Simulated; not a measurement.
# Run report: Al15In8ReN24, single-point calculation (part 2 of 2)

The same run, continued: Al15In8ReN24 (defect cell, 48 atoms in the cell); DFT PBE, scalar-relativistic, plane waves, PAW, spin-polarised; cutoff 420 eV, 2×2×2 k-mesh, Gaussian smearing of 0.05 eV, collinear spins. The structure derives from a Materials Project entry.

## What the program printed, continued
```
--- Forces (eV/Å), atoms counted from 1 ---
  atom   1  Re    -0.02129644     0.00392962    -0.02921980
  atom   2  Al     0.00103920    -0.01298777    -0.00358020
  atom   3  Al     0.00934934     0.00099593    -0.00004003
  atom   4  Al    -0.01638904     0.01322508    -0.00784525
  atom   5  Al    -0.02084321    -0.02751594    -0.01846896
  atom   6  Al     0.00583312     0.00741516    -0.00617787
  atom   7  Al    -0.00769346     0.01756280    -0.00573232
  atom   8  Al    -0.00813524    -0.00104483     0.00062863
  atom   9  Al    -0.00900329    -0.01250544     0.02566332
  atom  10  Al    -0.00598774    -0.00183264     0.02309298
  atom  11  Al    -0.00632384     0.01015837    -0.00216180
  atom  12  Al    -0.00413785     0.00478747    -0.00816101
  atom  13  Al    -0.02316286     0.00325030     0.01469251
  atom  14  Al    -0.00165160     0.02291753     0.01877691
  atom  15  Al     0.00874397     0.01146818    -0.00030570
  atom  16  Al    -0.00055438    -0.01260265     0.00527288
  atom  17  In     0.00449703    -0.00399180    -0.00323947
  atom  18  In    -0.01317066    -0.02320860    -0.01136004
  atom  19  In     0.01961022     0.01040763    -0.00450970
  atom  20  In     0.00240922     0.01488056    -0.00941088
  atom  21  In     0.00849158     0.01303431     0.01376519
  atom  22  In    -0.00664248     0.00238241    -0.00617296
  atom  23  In     0.00612738     0.00269795     0.01590754
  atom  24  In    -0.00370875    -0.00315422    -0.00046112
  atom  25  N     -0.00048551    -0.00116235     0.00383928
  atom  26  N     -0.00419202    -0.00860125    -0.03228184
  atom  27  N     -0.00662586     0.00467897     0.02153605
  atom  28  N      0.00504362     0.00124820     0.00324384
  atom  29  N      0.00045042     0.01097763    -0.00643548
  atom  30  N      0.00036928    -0.00563703     0.00260953
  atom  31  N      0.00547660    -0.00672830    -0.00703175
  atom  32  N     -0.00591760    -0.00057644     0.00377864
  atom  33  N      0.01697042     0.01947033     0.01074341
  atom  34  N      0.00833345    -0.00202137    -0.00033267
  atom  35  N     -0.00013571    -0.00966057     0.00295694
  atom  36  N      0.00884930    -0.00286627    -0.00932895
  atom  37  N      0.00158224     0.00732395    -0.00353777
  atom  38  N      0.00259596    -0.00188311    -0.00563310
  atom  39  N     -0.00050247    -0.02435694     0.00893815
  atom  40  N      0.00390374    -0.00905872    -0.00318815
  atom  41  N      0.00856423    -0.00090894     0.00660638
  atom  42  N     -0.00275025    -0.00501403    -0.00850055
  atom  43  N      0.00697855    -0.00520397    -0.00318561
  atom  44  N      0.00014909    -0.00166913     0.00477186
  atom  45  N      0.03197488    -0.02340597    -0.00621334
  atom  46  N      0.00629221     0.00951206     0.00241146
  atom  47  N     -0.00390455     0.00227383     0.00053652
  atom  48  N     -0.00042847     0.01298976     0.01273452
  max |Σ_I F_I| component: 1.02e-5 eV/Å
--- Band table (eV; the first three rows and the last of 16) ---
  k-point 0 ↑: bands = ["-69.1206", "-31.4522", "-31.2916", "-30.7795", "-6.2522", "-5.7254", "-5.7200", "-5.6075", "-5.5048", "-5.4690", "-5.4198", "-5.4048", "-5.3901", "-5.3784", "-5.3494", "-5.3131", "-5.2348", "-5.1170", "-5.0974", "-5.0728", "-5.0503", "-5.0113", "-4.9372", "-4.8846", "-4.7499", "-4.7058", "-4.6530", "-4.6286", "-4.2114", "-4.2061", "-4.1708", "-4.1658", "-4.1537", "-4.1372", "-4.1323", "-4.1245", "-4.1239", "-4.1128", "-4.0981", "-4.0680", "-4.0629", "-4.0504", "-4.0482", "-3.9816", "-3.9656", "-3.8916", "-3.8846", "-3.7727", "-3.7713", "-3.7329", "-3.6916", "-3.6083", "-3.5674", "-3.5272", "-3.4624", "-3.4064", "-3.1824", "-3.1529", "-3.0923", "-3.0694", "-3.0367", "-3.0283", "-2.9981", "-2.9745", "-2.7958", "-2.7155", "-2.6914", "-2.4441", "2.9338", "3.1129", "3.2318", "3.3803", "3.4398", "3.5762", "3.6820", "3.7826", "3.8810", "3.9652", "4.0709", "4.1364", "4.1750", "4.3052", "4.3280", "4.3901", "4.5345", "4.5610", "4.6383", "4.6819", "4.8665", "5.1041", "5.2037", "5.2137", "5.3152", "5.5394", "5.5593", "5.8625", "5.9253", "6.0046", "6.1055", "6.1966", "6.2523", "6.3251", "6.3816", "6.4339", "6.4499", "6.5026", "6.5666", "6.5720", "6.6058", "6.7277", "6.8114", "6.8485", "6.9031", "6.9682", "7.0167", "7.0323", "7.1005", "7.2784", "7.3141", "7.3952", "7.4124", "7.4555", "7.6494", "7.6610", "7.6925", "7.7411", "7.7966", "7.8195", "7.8984", "7.9384", "7.9733", "8.0174", "8.0314", "8.0480", "8.1160", "8.2288", "8.2480", "8.4320", "8.4507", "8.5211", "10.8210", "11.1131", "11.2430", "12.2057", "12.3988", "12.7270", "12.8236", "13.0099", "13.2421", "13.3821", "13.4729", "13.5991", "13.7797", "13.9847", "14.1786", "14.3058", "14.3191", "14.3486", "14.4076", "14.5527"]
  k-point 1 ↑: bands = ["-69.1206", "-31.4522", "-31.2916", "-30.7795", "-6.1111", "-6.0359", "-5.5631", "-5.5605", "-5.5275", "-5.5149", "-5.4607", "-5.4520", "-5.3831", "-5.3474", "-5.2677", "-5.2415", "-5.2289", "-5.2125", "-5.1837", "-5.1256", "-4.9784", "-4.9130", "-4.8736", "-4.8537", "-4.8171", "-4.7849", "-4.6697", "-4.6297", "-4.2104", "-4.2030", "-4.1689", "-4.1669", "-4.1566", "-4.1454", "-4.1413", "-4.1287", "-4.1221", "-4.1147", "-4.0963", "-4.0685", "-4.0645", "-4.0526", "-4.0389", "-3.9827", "-3.9271", "-3.8922", "-3.8642", "-3.8321", "-3.6933", "-3.6653", "-3.6155", "-3.5802", "-3.5126", "-3.5021", "-3.3908", "-3.3416", "-3.3013", "-3.2348", "-3.1653", "-3.1550", "-3.0573", "-3.0095", "-2.9656", "-2.9426", "-2.9078", "-2.8679", "-2.5274", "-2.4736", "3.1384", "3.2968", "3.3187", "3.3618", "3.5620", "3.6157", "3.6822", "3.7082", "3.8568", "3.9136", "3.9444", "4.0901", "4.1341", "4.2849", "4.3208", "4.3995", "4.4123", "4.5175", "4.5665", "4.6330", "4.7408", "4.8733", "4.9619", "5.1126", "5.5177", "5.5686", "5.7219", "5.7599", "5.7990", "5.8769", "6.0735", "6.2055", "6.2418", "6.3433", "6.3641", "6.4867", "6.6396", "6.6926", "6.7575", "6.8185", "6.8513", "6.9530", "6.9624", "7.0170", "7.0342", "7.0761", "7.1543", "7.1823", "7.2294", "7.2594", "7.3033", "7.3541", "7.3937", "7.4399", "7.5001", "7.5815", "7.5856", "7.6499", "7.6575", "7.6758", "7.7091", "7.7732", "7.8358", "7.8853", "7.8914", "7.9448", "8.1292", "8.2433", "8.2593", "8.2992", "8.4211", "8.4585", "11.0652", "11.2472", "11.7086", "11.8221", "12.3520", "12.5268", "12.7781", "13.1541", "13.2274", "13.2373", "13.6269", "13.6599", "13.6955", "13.9661", "14.0767", "14.3050", "14.3621", "14.4159", "14.4864", "14.5359"]
  k-point 2 ↑: bands = ["-69.1206", "-31.4522", "-31.2916", "-30.7796", "-5.9790", "-5.8786", "-5.7761", "-5.6323", "-5.5729", "-5.5296", "-5.4903", "-5.4607", "-5.3486", "-5.3345", "-5.2513", "-5.2424", "-5.1960", "-5.1778", "-5.1052", "-5.0556", "-4.9908", "-4.9275", "-4.9042", "-4.8773", "-4.8553", "-4.8124", "-4.7831", "-4.6729", "-4.2115", "-4.2067", "-4.1725", "-4.1673", "-4.1610", "-4.1527", "-4.1444", "-4.1401", "-4.1096", "-4.1044", "-4.0923", "-4.0796", "-4.0664", "-4.0549", "-4.0486", "-3.9905", "-3.9637", "-3.9231", "-3.8842", "-3.8759", "-3.7388", "-3.6982", "-3.5976", "-3.5501", "-3.4985", "-3.4753", "-3.4311", "-3.3782", "-3.3019", "-3.2113", "-3.1535", "-3.1253", "-3.0612", "-3.0212", "-2.8722", "-2.8421", "-2.8148", "-2.6615", "-2.6320", "-2.4595", "3.1485", "3.1977", "3.3337", "3.4134", "3.4902", "3.5597", "3.6734", "3.7940", "3.8606", "3.8807", "3.9764", "4.0192", "4.0380", "4.1216", "4.1560", "4.2557", "4.3184", "4.4407", "4.7895", "4.8988", "4.9388", "5.1701", "5.3141", "5.3400", "5.3809", "5.4851", "5.6856", "5.7884", "5.8136", "5.9241", "6.0620", "6.1622", "6.2864", "6.3407", "6.4096", "6.4853", "6.5476", "6.6479", "6.6725", "6.7709", "6.7880", "6.8129", "6.8604", "6.8852", "6.9149", "6.9601", "6.9864", "7.0219", "7.1355", "7.1772", "7.2497", "7.2855", "7.2987", "7.3965", "7.5119", "7.5866", "7.6263", "7.6539", "7.7226", "7.7535", "7.8092", "7.8662", "7.9232", "7.9617", "7.9938", "8.0730", "8.0962", "8.1145", "8.2499", "8.2812", "8.3127", "8.3439", "11.2508", "11.3041", "12.0529", "12.2879", "12.4037", "12.4479", "12.7807", "12.9850", "13.2190", "13.2793", "13.4134", "13.5800", "13.7538", "14.2556", "14.3878", "14.4585", "14.5353", "14.6578", "14.6800", "14.7705"]
  k-point 7 ↓: bands = ["-69.0339", "-31.3166", "-31.2336", "-30.6363", "-5.8634", "-5.7529", "-5.7281", "-5.7012", "-5.6640", "-5.6042", "-5.4628", "-5.4321", "-5.3963", "-5.3912", "-5.3358", "-5.1517", "-5.1277", "-5.0906", "-5.0758", "-5.0447", "-5.0264", "-5.0107", "-4.9885", "-4.9145", "-4.9063", "-4.8176", "-4.6612", "-4.6111", "-4.2167", "-4.2080", "-4.1687", "-4.1633", "-4.1561", "-4.1402", "-4.1326", "-4.1223", "-4.1092", "-4.1039", "-4.0969", "-4.0716", "-4.0577", "-4.0527", "-4.0461", "-3.9967", "-3.9761", "-3.9639", "-3.9184", "-3.8907", "-3.8649", "-3.8559", "-3.7548", "-3.6977", "-3.5482", "-3.5104", "-3.4187", "-3.1876", "-3.1512", "-3.1019", "-3.0805", "-3.0624", "-3.0016", "-2.9562", "-2.8820", "-2.8265", "-2.7747", "-2.7248", "-2.7125", "-2.3711", "3.2785", "3.3607", "3.4598", "3.5128", "3.5621", "3.6385", "3.6746", "3.7063", "3.7321", "3.8439", "4.0236", "4.0616", "4.2328", "4.2635", "4.4340", "4.4721", "4.5491", "4.6819", "4.7913", "4.9663", "5.0524", "5.0982", "5.1089", "5.1734", "5.2375", "5.3325", "5.4030", "5.4665", "5.4993", "5.5570", "5.5850", "5.7366", "5.7843", "5.9207", "6.0304", "6.2590", "6.3507", "6.4049", "6.4847", "6.5519", "6.6953", "6.7411", "6.7812", "6.9416", "6.9996", "7.0149", "7.1299", "7.1887", "7.2593", "7.3230", "7.5036", "7.5242", "7.5931", "7.6322", "7.7212", "7.7598", "7.8020", "7.8450", "7.9164", "7.9735", "8.0080", "8.0165", "8.0655", "8.0952", "8.1299", "8.1555", "8.1784", "8.2156", "8.2327", "8.2880", "8.4327", "8.4747", "11.3416", "11.5480", "12.3094", "12.4821", "12.5263", "12.7740", "12.8530", "12.9829", "13.0809", "13.1571", "13.5362", "13.7394", "13.7573", "14.1196", "14.1778", "14.2221", "14.3806", "14.6142", "14.8414", "14.8957"]
--- Löwdin populations: 48 sites ---
  site symbol       q [e]    m [muB]
     0     Re     14.0570     0.2087
     1     Al      1.9308    -0.0003
     2     Al      1.9302    -0.0001
     3     Al      1.9384    -0.0002
     4     Al      1.9450     0.0008
     5     Al      1.9492     0.0005
     6     Al      1.9538     0.0024
     7     Al      1.9352     0.0001
     8     Al      1.9490     0.0010
     9     Al      1.9413     0.0008
    10     Al      1.9299    -0.0001
    11     Al      1.9322    -0.0001
    12     Al      1.9319    -0.0001
    13     Al      1.9495     0.0011
    14     Al      1.9439     0.0014
    15     Al      1.9321    -0.0001
    16     In     12.0880     0.0028
    17     In     12.1317     0.0005
    18     In     12.0913    -0.0011
    19     In     12.0666    -0.0001
    20     In     12.0965    -0.0001
    21     In     12.0626    -0.0002
    22     In     12.1044    -0.0013
    23     In     12.0576    -0.0001
    24      N      5.9861    -0.0002
    25      N      5.8402     0.0066
    26      N      5.9719    -0.0005
    27      N      5.9858    -0.0001
    28      N      5.9919     0.0007
    29      N      5.9901     0.0000
    30      N      6.0018    -0.0003
    31      N      5.9890     0.0004
    32      N      5.8211     0.0101
    33      N      5.9848     0.0003
    34      N      5.9897     0.0004
    35      N      5.9811     0.0002
    36      N      5.9869     0.0002
    37      N      5.9851     0.0003
    38      N      5.8369     0.0138
    39      N      5.9831     0.0006
    40      N      5.9359    -0.0004
    41      N      5.9438     0.0009
    42      N      5.9493     0.0004
    43      N      5.9402    -0.0001
    44      N      5.8102     0.0005
    45      N      5.9446     0.0001
    46      N      5.9394    -0.0004
    47      N      5.9411    -0.0015
  spilling = 0.005005 (of n_electrons = 284.000000)
--- Band densities, each state counted as filled ---
  window                                       electrons  max residual (eV)  cut levels
  e_range: [-0.25, 0.25]             0.625000 + 1.375000             9.1e-5           0
  e_range: [-1.2, 0]                 2.125000 + 2.000000             1.4e-6           0
  e_range: [0, 1.2]                  3.750000 + 3.875000             3.0e-6           0
```

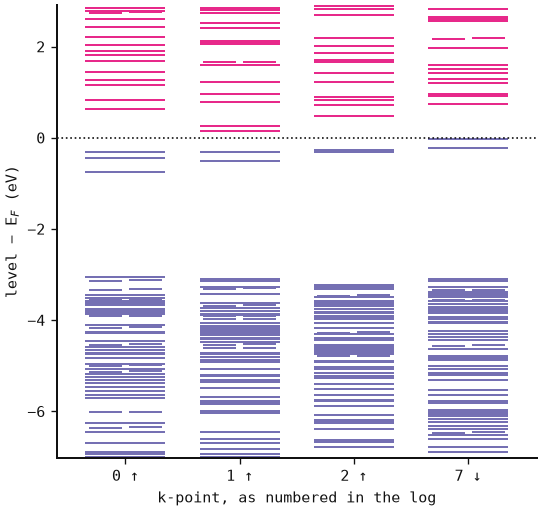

*Kohn–Sham levels near the Fermi level (dotted) at the few k-points that the log prints; levels within 0.02 eV of each other stand side by side.*

The system is metallic on the full mesh.

A run of the calculation behind this (48 atoms in its input, 3 SCF iterations) needed 2.3 min (wall time) on 4 threads of Arm Neoverse V1, with a peak memory of 2.9 GiB. Launch command: `dft run input.yaml --threads 4 --pin off --max-ram 10240MiB --backend cpu --events-out ev --progress --plain --runs-dir out`. The host was shared, and the program was a development build.
